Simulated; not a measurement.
Structure data:

```
Fe
1.0
     2.48783    0.00000    0.00000
    -1.25054    2.42943    0.00000
     0.00748   -0.00017    4.27309
Fe
2
Direct
  0.72601 0.26704 0.75000
  0.45897 0.72601 0.25000
```

> Say what kind of structure these coordinates give.

The element is iron. Strictly the space group is P-1 (No. 2, within 0.01 Å). It is a distorted form of a primitive hexagonal structure, space group P6_3/mmc (No. 194) within 0.60 Å: hexagonal close-packed (Mg type). The cell holds two atoms.

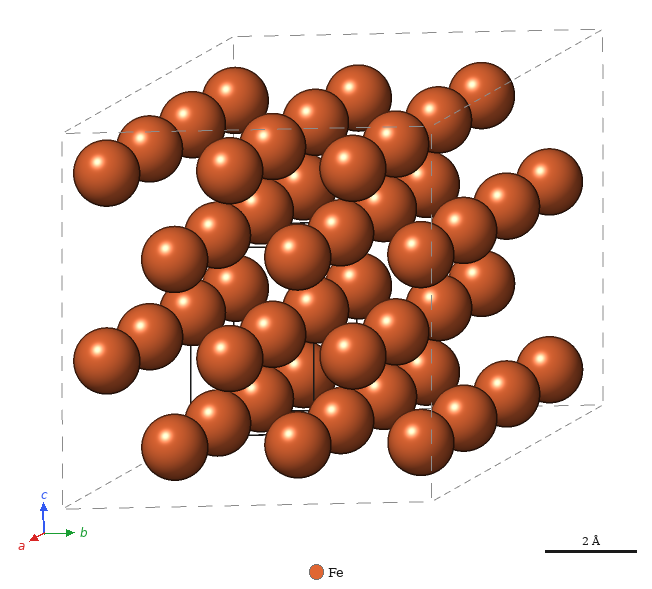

An orthographic spheres-only view of the structure, slightly off an axis. The picture spans 4×3×2 cells, one unit cell being drawn with solid lines.

The model was built from a structure listed in the Materials Project. The cell was then strained or its atoms displaced on purpose. It was set up as input for a calculation with the program.

The run behind this (2 atoms in its input) lasted 0.62 s of wall time on one thread of Intel Xeon Platinum 8488C (Sapphire Rapids), with a peak memory of 0.22 GiB. The host was shared, and the program was a development build.
